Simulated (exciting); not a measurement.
# Te: 7 runs along one coordinate

System: Te (R-3m, 1 atom in the cell).
Method: Kohn-Sham DFT of a periodic cell, PBEsol, all-electron LAPW+lo, shipped species files, no spin polarisation (exciting sodium).

The 7 runs differ only in the geometry, by an even scaling of the cell at fixed fractional positions. The structure derives from a Materials Project entry.

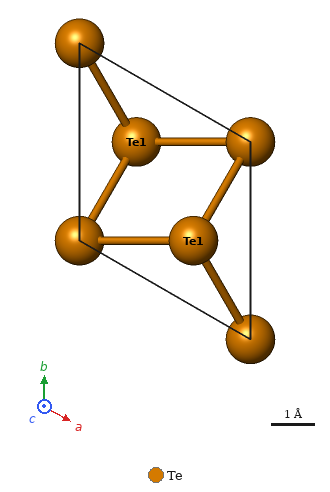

Figure 1. The structure of run 4 (ball-and-stick view of the cell 3 times as large as that of the calculation, set on its symmetry axes, along the c axis; atoms are numbered from 1 in the order of the input). An atom can appear more than once, as a periodic image.

**Input of run 4**
```
<input>
  <title>Te</title>
  <structure speciespath="./" tshift="false">
    <crystal scale="1">
      <basevect>4.357527677288 2.515819777515 3.195439389793</basevect>
      <basevect>-4.357527677288 2.515819777515 3.195439389793</basevect>
      <basevect>0.000000000000 -5.031639555030 3.195439389793</basevect>
    </crystal>
    <species speciesfile="Te.xml" rmt="2.3">
      <atom coord="0.500000000000 0.500000000000 0.500000000000"/>
    </species>
  </structure>
  <groundstate do="fromscratch" ngridk="9 9 9" rgkmax="9" gmaxvr="14" lmaxapw="10" lmaxmat="10" lmaxvr="8" xctype="GGA_PBE_SOL" stype="Fermi Dirac" swidth="0.00183747" nempty="8" ValenceRelativity="iora*" epsengy="1e-05" epspot="1e-05" maxscl="60" tforce="true" outputlevel="normal"/>
</input>
```

Command:
```bash
OMP_NUM_THREADS=1 exciting_smp
```

Lattice vectors (Å) and fractional positions of run 4:
```
   2.305904    1.331314    1.690954
  -2.305904    1.331314    1.690954
   0.000000   -2.662629    1.690954
Te  0.500000  0.500000  0.500000
```

Run 3 has the same physical settings and fractional positions; its lattice vectors (Å) are:
```
   2.290428    1.322379    1.679605
  -2.290428    1.322379    1.679605
   0.000000   -2.644758    1.679605
```

**Results, with one run withheld**

| run | volume per atom (Å³) | free energy per atom, from the lowest run given (meV) |
| --- | --- | --- |
| 1 | 29.277 | 20.83 |
| 2 | 29.900 | 8.38 |
| 3 | 30.523 | ? |
| 4 | 31.146 | 0.00 |
| 5 | 31.769 | 2.99 |
| 6 | 32.392 | 9.70 |
| 7 | 33.015 | 19.78 |

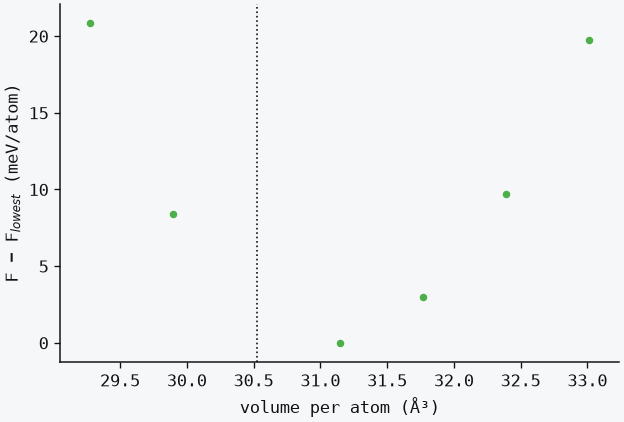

Figure 2. Free energy per atom of the runs given; the dotted line marks run 3.

What should run 3 give?

A cubic polynomial in V^(−2/3) (the Birch–Murnaghan form), fitted to the 6 runs given, misses them by at most 0.08 meV per atom. With x = V^(−2/3) − 0.10089 Å⁻², it reads F = 0.16794 − 866.71 x + 1.2257e+06 x² + 1.1123e+07 x³ (meV per atom). At run 3 it gives 1.66 meV per atom, and the run itself gives 1.58. The fit has its minimum at 31.043 Å³ per atom, where V d²F/dV² gives 58.2 GPa. Cell shape and fractional positions are held, so this is the stiffness under even scaling; the relaxed bulk modulus wasn't computed.

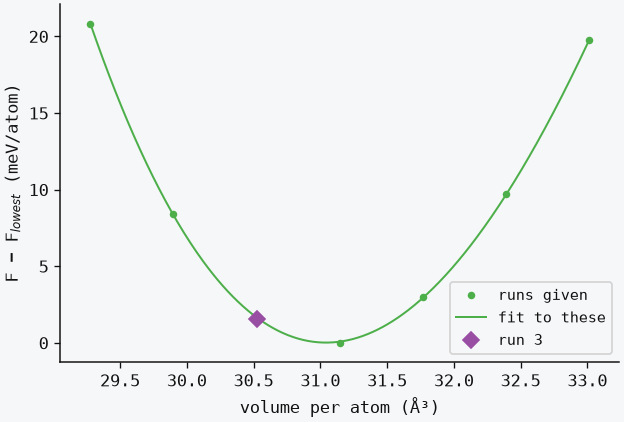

Figure 3. The fit and the withheld run.

**Some lines of the output (run 3)**
```
[...]
 DOS at Fermi energy (states/Ha/cell)       :        18.59703623
 Absolute change in total energy   (target) :  0.862611E-03  ( 0.100000E-04)
 Total energy                               :     -6794.02308551
 DOS at Fermi energy (states/Ha/cell)       :        18.59701627
 Absolute change in total energy   (target) :  0.374121E-04  ( 0.100000E-04)
 Total energy                               :     -6794.02308794
 DOS at Fermi energy (states/Ha/cell)       :        18.59702592
 Absolute change in total energy   (target) :  0.243064E-05  ( 0.100000E-04)
 Total energy                               :     -6794.02308700
 Fermi energy                               :         0.25099997
 DOS at Fermi energy (states/Ha/cell)       :        18.59702672
 Absolute change in total energy   (target) :  0.942613E-06  ( 0.100000E-04)
 Total energy                               :     -6794.02308674
 DOS at Fermi energy (states/Ha/cell)       :        18.59702723
```

Wall time of the runs: PBEsol equation of state (6 runs), 23 to 30 s each; PBEsol single point, 27 s. They ran on one thread of Intel Xeon 6975P-C (Granite Rapids). The times give a sense of scale, and aren't a controlled comparison. The hosts were shared with other jobs, which can slow a run.
